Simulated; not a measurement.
# Zn2PHO5: field-gradient calculation (part 2 of 3)

Continued. System: Zn2PHO5 (Pnnm, 36 atoms in the cell). Method: DFT, PBE, plane waves, PAW, spin-polarised; cutoff 420 eV, 3×3×4 k-mesh, Fermi–Dirac smearing of 0.02 eV, collinear spins. The structure derives from a Materials Project entry. Some settings of this run were made unusual or wrong on purpose.

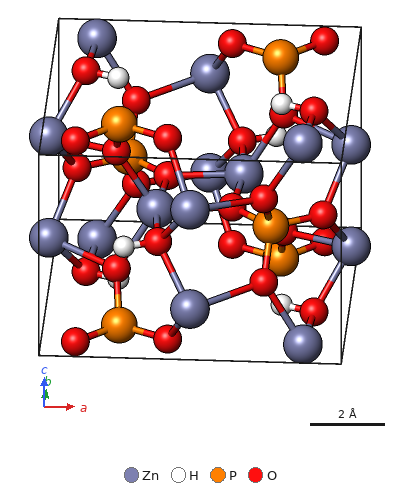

The structure as given in the input (ball-and-stick view of the cell of the calculation, seen at an oblique angle).

Output, continued:
```
--- PAW observables at the nuclei: V_zz in 10²¹ V/m², potentials from the cell's mean, atoms counted from 1 ---
  atom   1  Zn V_zz =    +7.500605   η = 0.0348   by run symmetry: allowed   C_q = +22.1264 MHz
            electrostatic potential = -3941.513685 V   contact ρ = 166581.866842 e/Å³   contact ρ_s (e/Å³): all electrons +0.000002, valence +0.000003
  atom   2  Zn V_zz =    +7.500605   η = 0.0348   by run symmetry: allowed   C_q = +22.1264 MHz
            electrostatic potential = -3941.513685 V   contact ρ = 166581.866842 e/Å³   contact ρ_s (e/Å³): all electrons +0.000002, valence +0.000003
  atom   3  Zn V_zz =    +7.500605   η = 0.0348   by run symmetry: allowed   C_q = +22.1264 MHz
            electrostatic potential = -3941.513685 V   contact ρ = 166581.866842 e/Å³   contact ρ_s (e/Å³): all electrons +0.000002, valence +0.000003
  atom   4  Zn V_zz =    +7.500605   η = 0.0348   by run symmetry: allowed   C_q = +22.1264 MHz
            electrostatic potential = -3941.513685 V   contact ρ = 166581.866842 e/Å³   contact ρ_s (e/Å³): all electrons +0.000002, valence +0.000003
  atom   5  Zn V_zz =    -4.752997   η = 0.1410   by run symmetry: allowed   C_q = -14.0211 MHz
            electrostatic potential = -3941.542473 V   contact ρ = 166581.016309 e/Å³   contact ρ_s (e/Å³): all electrons +0.000005, valence +0.000006
  atom   6  Zn V_zz =    -4.752997   η = 0.1410   by run symmetry: allowed   C_q = -14.0211 MHz
            electrostatic potential = -3941.542473 V   contact ρ = 166581.016309 e/Å³   contact ρ_s (e/Å³): all electrons +0.000005, valence +0.000006
  atom   7  Zn V_zz =    -4.752997   η = 0.1410   by run symmetry: allowed   C_q = -14.0211 MHz
            electrostatic potential = -3941.542473 V   contact ρ = 166581.016309 e/Å³   contact ρ_s (e/Å³): all electrons +0.000005, valence +0.000006
  atom   8  Zn V_zz =    -4.752997   η = 0.1410   by run symmetry: allowed   C_q = -14.0211 MHz
            electrostatic potential = -3941.542473 V   contact ρ = 166581.016309 e/Å³   contact ρ_s (e/Å³): all electrons +0.000005, valence +0.000006
  atom   9  H  V_zz =    +4.001290   η = 0.0187   by run symmetry: allowed   C_q = +0.2765 MHz
            electrostatic potential = -38.554164 V   contact ρ = 3.004270 e/Å³   contact ρ_s (e/Å³): all electrons -0.000000, valence -0.000000
  atom  10  H  V_zz =    +4.001290   η = 0.0187   by run symmetry: allowed   C_q = +0.2765 MHz
            electrostatic potential = -38.554164 V   contact ρ = 3.004270 e/Å³   contact ρ_s (e/Å³): all electrons -0.000000, valence -0.000000
  atom  11  H  V_zz =    +4.001290   η = 0.0187   by run symmetry: allowed   C_q = +0.2765 MHz
            electrostatic potential = -38.554164 V   contact ρ = 3.004270 e/Å³   contact ρ_s (e/Å³): all electrons -0.000000, valence -0.000000
  atom  12  H  V_zz =    +4.001290   η = 0.0187   by run symmetry: allowed   C_q = +0.2765 MHz
            electrostatic potential = -38.554164 V   contact ρ = 3.004270 e/Å³   contact ρ_s (e/Å³): all electrons -0.000000, valence -0.000000
  atom  13  P  V_zz =    +1.100544   η = 0.1990   by run symmetry: allowed
            electrostatic potential = -1489.109913 V   contact ρ = 16008.004567 e/Å³   contact ρ_s (e/Å³): all electrons +0.000009, valence +0.000009
  atom  14  P  V_zz =    +1.100544   η = 0.1990   by run symmetry: allowed
            electrostatic potential = -1489.109913 V   contact ρ = 16008.004567 e/Å³   contact ρ_s (e/Å³): all electrons +0.000009, valence +0.000009
  atom  15  P  V_zz =    +1.100544   η = 0.1990   by run symmetry: allowed
            electrostatic potential = -1489.109913 V   contact ρ = 16008.004567 e/Å³   contact ρ_s (e/Å³): all electrons +0.000009, valence +0.000009
  atom  16  P  V_zz =    +1.100544   η = 0.1990   by run symmetry: allowed
            electrostatic potential = -1489.109913 V   contact ρ = 16008.004567 e/Å³   contact ρ_s (e/Å³): all electrons +0.000009, valence +0.000009
  atom  17  O  V_zz =    +9.960432   η = 0.2510   by run symmetry: allowed   C_q = -6.1607 MHz
            electrostatic potential = -620.392900 V   contact ρ = 2155.854211 e/Å³   contact ρ_s (e/Å³): all electrons +0.000003, valence +0.000003
  atom  18  O  V_zz =    +9.960432   η = 0.2510   by run symmetry: allowed   C_q = -6.1607 MHz
            electrostatic potential = -620.392900 V   contact ρ = 2155.854211 e/Å³   contact ρ_s (e/Å³): all electrons +0.000003, valence +0.000003
  atom  19  O  V_zz =    +9.960432   η = 0.2510   by run symmetry: allowed   C_q = -6.1607 MHz
            electrostatic potential = -620.392900 V   contact ρ = 2155.854211 e/Å³   contact ρ_s (e/Å³): all electrons +0.000003, valence +0.000003
  atom  20  O  V_zz =    +9.960432   η = 0.2510   by run symmetry: allowed   C_q = -6.1607 MHz
            electrostatic potential = -620.392900 V   contact ρ = 2155.854211 e/Å³   contact ρ_s (e/Å³): all electrons +0.000003, valence +0.000003
  atom  21  O  V_zz =   +10.130895   η = 0.6006   by run symmetry: allowed   C_q = -6.2662 MHz
            electrostatic potential = -620.779183 V   contact ρ = 2156.303881 e/Å³   contact ρ_s (e/Å³): all electrons -0.000003, valence -0.000004
  atom  22  O  V_zz =   +10.130895   η = 0.6006   by run symmetry: allowed   C_q = -6.2662 MHz
            electrostatic potential = -620.779183 V   contact ρ = 2156.303881 e/Å³   contact ρ_s (e/Å³): all electrons -0.000003, valence -0.000004
  atom  23  O  V_zz =   +10.130895   η = 0.6006   by run symmetry: allowed   C_q = -6.2662 MHz
            electrostatic potential = -620.779183 V   contact ρ = 2156.303881 e/Å³   contact ρ_s (e/Å³): all electrons -0.000003, valence -0.000004
  atom  24  O  V_zz =   +10.130895   η = 0.6006   by run symmetry: allowed   C_q = -6.2662 MHz
            electrostatic potential = -620.779183 V   contact ρ = 2156.303881 e/Å³   contact ρ_s (e/Å³): all electrons -0.000003, valence -0.000004
  atom  25  O  V_zz =    +9.513685   η = 0.7393   by run symmetry: allowed   C_q = -5.8844 MHz
            electrostatic potential = -620.615965 V   contact ρ = 2155.939253 e/Å³   contact ρ_s (e/Å³): all electrons -0.000002, valence -0.000002
  atom  26  O  V_zz =    +9.513685   η = 0.7393   by run symmetry: allowed   C_q = -5.8844 MHz
            electrostatic potential = -620.615965 V   contact ρ = 2155.939253 e/Å³   contact ρ_s (e/Å³): all electrons -0.000002, valence -0.000002
  atom  27  O  V_zz =    +9.513685   η = 0.7393   by run symmetry: allowed   C_q = -5.8844 MHz
            electrostatic potential = -620.615965 V   contact ρ = 2155.939253 e/Å³   contact ρ_s (e/Å³): all electrons -0.000002, valence -0.000002
  atom  28  O  V_zz =    +9.513685   η = 0.7393   by run symmetry: allowed   C_q = -5.8844 MHz
            electrostatic potential = -620.615965 V   contact ρ = 2155.939253 e/Å³   contact ρ_s (e/Å³): all electrons -0.000002, valence -0.000002
  atom  29  O  V_zz =    +9.799118   η = 0.5324   by run symmetry: allowed   C_q = -6.0610 MHz
            electrostatic potential = -620.445762 V   contact ρ = 2156.271597 e/Å³   contact ρ_s (e/Å³): all electrons +0.000002, valence +0.000002
  atom  30  O  V_zz =    +9.799118   η = 0.5324   by run symmetry: allowed   C_q = -6.0610 MHz
            electrostatic potential = -620.445762 V   contact ρ = 2156.271597 e/Å³   contact ρ_s (e/Å³): all electrons +0.000002, valence +0.000002
  atom  31  O  V_zz =    +9.799118   η = 0.5324   by run symmetry: allowed   C_q = -6.0610 MHz
            electrostatic potential = -620.445762 V   contact ρ = 2156.271597 e/Å³   contact ρ_s (e/Å³): all electrons +0.000002, valence +0.000002
  atom  32  O  V_zz =    +9.799118   η = 0.5324   by run symmetry: allowed   C_q = -6.0610 MHz
            electrostatic potential = -620.445762 V   contact ρ = 2156.271597 e/Å³   contact ρ_s (e/Å³): all electrons +0.000002, valence +0.000002
  atom  33  O  V_zz =   +10.130895   η = 0.6006   by run symmetry: allowed   C_q = -6.2662 MHz
            electrostatic potential = -620.779183 V   contact ρ = 2156.303881 e/Å³   contact ρ_s (e/Å³): all electrons -0.000003, valence -0.000004
  atom  34  O  V_zz =   +10.130895   η = 0.6006   by run symmetry: allowed   C_q = -6.2662 MHz
            electrostatic potential = -620.779183 V   contact ρ = 2156.303881 e/Å³   contact ρ_s (e/Å³): all electrons -0.000003, valence -0.000004
  atom  35  O  V_zz =   +10.130895   η = 0.6006   by run symmetry: allowed   C_q = -6.2662 MHz
            electrostatic potential = -620.779183 V   contact ρ = 2156.303881 e/Å³   contact ρ_s (e/Å³): all electrons -0.000003, valence -0.000004
  atom  36  O  V_zz =   +10.130895   η = 0.6006   by run symmetry: allowed   C_q = -6.2662 MHz
            electrostatic potential = -620.779183 V   contact ρ = 2156.303881 e/Å³   contact ρ_s (e/Å³): all electrons -0.000003, valence -0.000004
--- Band table (eV; the first three rows and the last of 24) ---
  k-point 0 ↑: bands = ["-16.1228", "-15.9527", "-15.9203", "-15.9170", "-14.3248", "-14.1725", "-14.0261", "-14.0033", "-13.7970", "-13.7552", "-13.7102", "-13.6461", "-13.6392", "-13.5486", "-13.5034", "-13.4195", "-13.4053", "-13.3962", "-13.3869", "-13.3868", "-4.4949", "-3.9234", "-3.6902", "-3.5535", "-2.7104", "-2.3583", "-2.2131", "-2.0654", "-2.0556", "-1.9166", "-1.8577", "-1.8325", "-1.5697", "-1.5089", "-1.4570", "-1.4325", "-1.3554", "-1.0827", "-1.0579", "-1.0138", "-0.9365", "-0.7939", "-0.7075", "-0.7020", "-0.5981", "-0.5676", "-0.5570", "-0.5473", "-0.3845", "-0.3459", "-0.3030", "-0.2551", "-0.2126", "-0.1954", "-0.1205", "-0.0869", "-0.0464", "-0.0386", "0.0411", "0.1284", "0.1657", "0.1778", "0.2053", "0.2076", "0.2395", "0.2439", "0.2540", "0.2857", "0.2920", "0.3164", "0.3415", "0.4066", "0.4288", "0.5204", "0.5288", "0.5988", "0.6221", "0.7442", "0.7708", "0.8289", "0.8738", "0.8872", "1.0790", "1.1504", "1.2120", "1.2744", "1.3951", "1.4968", "1.5897", "2.0121", "2.0174", "2.0373", "2.0656", "2.0776", "2.1619", "2.3000", "2.3713", "2.5236", "2.5322", "2.5797", "2.6677", "2.6952", "2.8099", "2.8223", "2.9304", "3.0112", "3.0717", "3.0796", "3.5266", "3.6294", "3.6790", "3.7747", "3.8195", "3.8196", "3.8535", "3.8903", "3.9217", "4.1602", "4.1958", "4.2520", "7.5106", "9.5695", "10.3061", "10.3250", "10.4741", "10.5694", "10.6970", "11.3389", "11.5597", "11.6010", "11.7587", "11.9891", "12.6721", "12.7682", "12.7715", "12.9207", "13.1331", "13.1503", "13.2195", "13.2203", "13.4558", "13.5624", "13.5920", "13.6537", "13.8180", "13.9731", "14.4169", "14.4431", "14.5248", "14.7758", "14.8112", "14.9107", "14.9539", "14.9981", "15.1059", "15.3534", "15.4748", "15.6156", "16.1713", "16.2155"]
  k-point 1 ↑: bands = ["-16.0864", "-15.9400", "-15.9391", "-15.9169", "-14.3090", "-14.2010", "-14.0409", "-14.0255", "-13.7783", "-13.7591", "-13.7301", "-13.6376", "-13.6338", "-13.6003", "-13.5101", "-13.4544", "-13.3938", "-13.3762", "-13.3752", "-13.3575", "-4.3872", "-3.9788", "-3.6036", "-3.4907", "-2.6068", "-2.3323", "-2.2064", "-2.0907", "-2.0054", "-1.9274", "-1.8796", "-1.7252", "-1.5851", "-1.4911", "-1.4353", "-1.3738", "-1.3379", "-1.2438", "-1.0548", "-1.0527", "-0.9857", "-0.8395", "-0.7784", "-0.7086", "-0.6773", "-0.6057", "-0.5174", "-0.3782", "-0.3743", "-0.3610", "-0.3186", "-0.2428", "-0.1856", "-0.1543", "-0.1092", "-0.0671", "-0.0634", "-0.0324", "0.0127", "0.0179", "0.0918", "0.1325", "0.1781", "0.2040", "0.2718", "0.2891", "0.2903", "0.3148", "0.3275", "0.3499", "0.3566", "0.3873", "0.4483", "0.5273", "0.5513", "0.6004", "0.6062", "0.6873", "0.8603", "0.8745", "0.8984", "0.9059", "1.0880", "1.1000", "1.1732", "1.4327", "1.5359", "1.5766", "1.7257", "1.7688", "1.9001", "1.9138", "1.9227", "2.1722", "2.2062", "2.2546", "2.3150", "2.4219", "2.4229", "2.4425", "2.5669", "2.7177", "2.7255", "2.7298", "2.8146", "2.8880", "2.9142", "3.2667", "3.4457", "3.5348", "3.5957", "3.7110", "3.7324", "3.8074", "3.8427", "3.9732", "4.0891", "4.0917", "4.1754", "4.2204", "8.0932", "10.0610", "10.3021", "10.5501", "10.6186", "10.7762", "10.8011", "11.0617", "11.7710", "11.8527", "11.9305", "12.0490", "12.5182", "12.5770", "12.6352", "12.8800", "13.0766", "13.1394", "13.3194", "13.3693", "13.5800", "13.6692", "13.7802", "13.7865", "13.9035", "14.2060", "14.4087", "14.4182", "14.4510", "14.5102", "14.7593", "15.0084", "15.0433", "15.0953", "15.2888", "15.4385", "15.4469", "15.4818", "15.8647", "16.1215"]
  k-point 2 ↑: bands = ["-16.0056", "-16.0056", "-15.9204", "-15.9204", "-14.2623", "-14.2623", "-14.0520", "-14.0520", "-13.7586", "-13.7586", "-13.6992", "-13.6992", "-13.6261", "-13.6261", "-13.5019", "-13.5019", "-13.3695", "-13.3695", "-13.3530", "-13.3530", "-4.1568", "-4.1568", "-3.4711", "-3.4711", "-2.3778", "-2.3778", "-2.2080", "-2.2080", "-1.9243", "-1.9243", "-1.7444", "-1.7444", "-1.4714", "-1.4714", "-1.4450", "-1.4450", "-1.3401", "-1.3401", "-1.0887", "-1.0887", "-0.9895", "-0.9895", "-0.8371", "-0.8371", "-0.4793", "-0.4793", "-0.4090", "-0.4090", "-0.3587", "-0.3587", "-0.3367", "-0.3367", "-0.1865", "-0.1865", "-0.1807", "-0.1807", "-0.0281", "-0.0281", "0.0763", "0.0763", "0.0848", "0.0848", "0.1029", "0.1029", "0.2659", "0.2659", "0.3140", "0.3140", "0.3503", "0.3503", "0.4470", "0.4470", "0.5108", "0.5108", "0.5831", "0.5831", "0.7399", "0.7399", "0.8856", "0.8856", "0.9217", "0.9217", "1.1799", "1.1799", "1.2513", "1.2513", "1.6249", "1.6249", "1.6892", "1.6892", "1.9150", "1.9150", "2.0211", "2.0211", "2.0378", "2.0378", "2.1029", "2.1029", "2.4792", "2.4792", "2.6057", "2.6057", "2.6135", "2.6135", "2.8165", "2.8165", "3.1378", "3.1378", "3.4802", "3.4802", "3.5644", "3.5644", "3.6309", "3.6309", "3.9626", "3.9626", "4.1204", "4.1204", "4.2201", "4.2201", "9.2947", "9.2947", "10.6691", "10.6691", "10.9958", "10.9958", "11.1588", "11.1588", "11.7488", "11.7488", "11.9071", "11.9071", "12.3668", "12.3668", "12.9912", "12.9912", "13.0979", "13.0979", "13.6423", "13.6423", "13.8220", "13.8220", "13.9091", "13.9091", "14.1297", "14.1297", "14.3268", "14.3268", "14.4239", "14.4239", "14.7769", "14.7769", "14.8027", "14.8027", "15.4900", "15.4900", "15.5062", "15.5062", "16.0202", "16.0202"]
  k-point 11 ↓: bands = ["-15.9830", "-15.9714", "-15.9528", "-15.9405", "-14.2829", "-14.2734", "-14.0862", "-14.0843", "-13.7668", "-13.7269", "-13.6688", "-13.6412", "-13.6100", "-13.6020", "-13.4878", "-13.4825", "-13.3923", "-13.3919", "-13.3758", "-13.3726", "-4.0361", "-4.0205", "-3.7203", "-3.6986", "-2.2589", "-2.2437", "-2.1028", "-2.0974", "-1.9577", "-1.9313", "-1.7133", "-1.6886", "-1.6031", "-1.5700", "-1.5287", "-1.4863", "-1.2763", "-1.2706", "-1.2579", "-1.2117", "-0.9122", "-0.8944", "-0.8367", "-0.8176", "-0.5196", "-0.4729", "-0.4297", "-0.4197", "-0.3944", "-0.3877", "-0.2770", "-0.2502", "-0.2242", "-0.2019", "-0.1226", "-0.1086", "-0.0424", "-0.0252", "-0.0114", "0.0264", "0.1084", "0.1095", "0.1471", "0.1668", "0.2155", "0.2350", "0.2500", "0.3117", "0.3640", "0.3895", "0.4099", "0.4404", "0.4788", "0.4846", "0.5696", "0.6001", "0.6994", "0.7542", "0.8283", "0.8722", "0.9938", "0.9978", "1.1207", "1.1344", "1.2807", "1.4251", "1.5226", "1.5767", "1.6113", "1.6805", "1.9218", "1.9920", "2.0065", "2.0302", "2.0835", "2.1031", "2.1887", "2.2790", "2.3447", "2.5129", "2.5445", "2.5895", "2.6319", "2.6650", "2.7923", "2.8640", "3.0344", "3.1878", "3.3378", "3.3463", "3.5551", "3.5778", "3.7507", "3.8184", "3.8617", "3.9012", "3.9456", "4.0474", "4.3539", "4.4087", "9.6875", "9.8414", "10.0623", "10.4434", "10.5188", "10.6723", "11.1569", "11.2247", "11.5229", "11.6143", "12.4135", "12.4655", "12.6085", "12.6637", "12.8182", "12.9004", "13.1035", "13.1878", "13.4142", "13.5067", "13.6846", "13.7375", "13.8609", "13.8965", "13.9409", "14.0494", "14.0693", "14.3499", "14.4018", "14.4162", "14.5766", "14.6515", "14.9353", "14.9650", "15.1196", "15.1678", "15.2467", "15.4389", "16.1043", "16.1152"]
--- Löwdin populations: 36 sites ---
  site symbol       q [e]    m [muB]
     0     Zn     10.5296     0.0000
     1     Zn     10.5296     0.0000
     2     Zn     10.5296     0.0000
     3     Zn     10.5296     0.0000
     4     Zn     10.4997     0.0000
     5     Zn     10.4997     0.0000
     6     Zn     10.4997     0.0000
     7     Zn     10.4997     0.0000
     8      H      0.6054    -0.0000
     9      H      0.6054    -0.0000
    10      H      0.6054    -0.0000
    11      H      0.6054    -0.0000
    12      P      2.8715     0.0000
    13      P      2.8715     0.0000
    14      P      2.8715     0.0000
    15      P      2.8715     0.0000
    16      O      6.9753     0.0000
    17      O      6.9753     0.0000
    18      O      6.9753     0.0000
    19      O      6.9753     0.0000
    20      O      6.9538    -0.0000
    21      O      6.9538    -0.0000
    22      O      6.9538    -0.0000
    23      O      6.9538    -0.0000
    24      O      6.9744    -0.0000
    25      O      6.9744    -0.0000
    26      O      6.9744    -0.0000
    27      O      6.9744    -0.0000
    28      O      6.9556    -0.0000
    29      O      6.9556    -0.0000
    30      O      6.9556    -0.0000
    31      O      6.9556    -0.0000
    32      O      6.9538    -0.0000
    33      O      6.9538    -0.0000
    34      O      6.9538    -0.0000
    35      O      6.9538    -0.0000
  spilling = 0.011349 (of n_electrons = 240.000000)
```

File populations.tsv:
```
# site	symbol	l	j	q_up	q_dn
# orbitals = lowdin
# n_electrons = 240.000000
# spilling = 0.011349
0	Zn	0_4S	-	0.272864	0.272864
0	Zn	2_3D	-	4.991949	4.991949
1	Zn	0_4S	-	0.272864	0.272864
1	Zn	2_3D	-	4.991949	4.991949
2	Zn	0_4S	-	0.272864	0.272864
2	Zn	2_3D	-	4.991949	4.991949
3	Zn	0_4S	-	0.272864	0.272864
3	Zn	2_3D	-	4.991949	4.991949
4	Zn	0_4S	-	0.259220	0.259220
4	Zn	2_3D	-	4.990637	4.990637
5	Zn	0_4S	-	0.259220	0.259220
5	Zn	2_3D	-	4.990637	4.990637
6	Zn	0_4S	-	0.259220	0.259220
6	Zn	2_3D	-	4.990637	4.990637
7	Zn	0_4S	-	0.259220	0.259220
7	Zn	2_3D	-	4.990637	4.990637
8	H	0_1S	-	0.302687	0.302687
9	H	0_1S	-	0.302687	0.302687
10	H	0_1S	-	0.302687	0.302687
11	H	0_1S	-	0.302687	0.302687
12	P	0_3S	-	0.402759	0.402758
12	P	1_3P	-	1.033010	1.033010
13	P	0_3S	-	0.402759	0.402758
13	P	1_3P	-	1.033010	1.033010
14	P	0_3S	-	0.402759	0.402758
14	P	1_3P	-	1.033010	1.033010
15	P	0_3S	-	0.402759	0.402758
15	P	1_3P	-	1.033010	1.033010
16	O	0_2S	-	0.871942	0.871942
16	O	1_2P	-	2.615705	2.615705
17	O	0_2S	-	0.871942	0.871942
17	O	1_2P	-	2.615705	2.615705
18	O	0_2S	-	0.871942	0.871942
18	O	1_2P	-	2.615705	2.615705
19	O	0_2S	-	0.871942	0.871942
19	O	1_2P	-	2.615705	2.615705
20	O	0_2S	-	0.877652	0.877652
20	O	1_2P	-	2.599245	2.599245
21	O	0_2S	-	0.877652	0.877652
21	O	1_2P	-	2.599245	2.599245
22	O	0_2S	-	0.877652	0.877652
22	O	1_2P	-	2.599245	2.599245
23	O	0_2S	-	0.877652	0.877652
23	O	1_2P	-	2.599245	2.599245
24	O	0_2S	-	0.876301	0.876301
```

Time and hardware: of two timed runs behind this (inputs of 36 atoms), the shorter needed 53 s of wall time and the longer 2.5 min, on one thread of Intel Xeon 6975P-C (Granite Rapids). Launch command: `dft run input.yaml --threads 1 --pin off --max-ram 3072MiB --backend cpu --events-out ev --progress --plain --runs-dir out`. The hosts were shared, so the times are rough. The program was a development build.
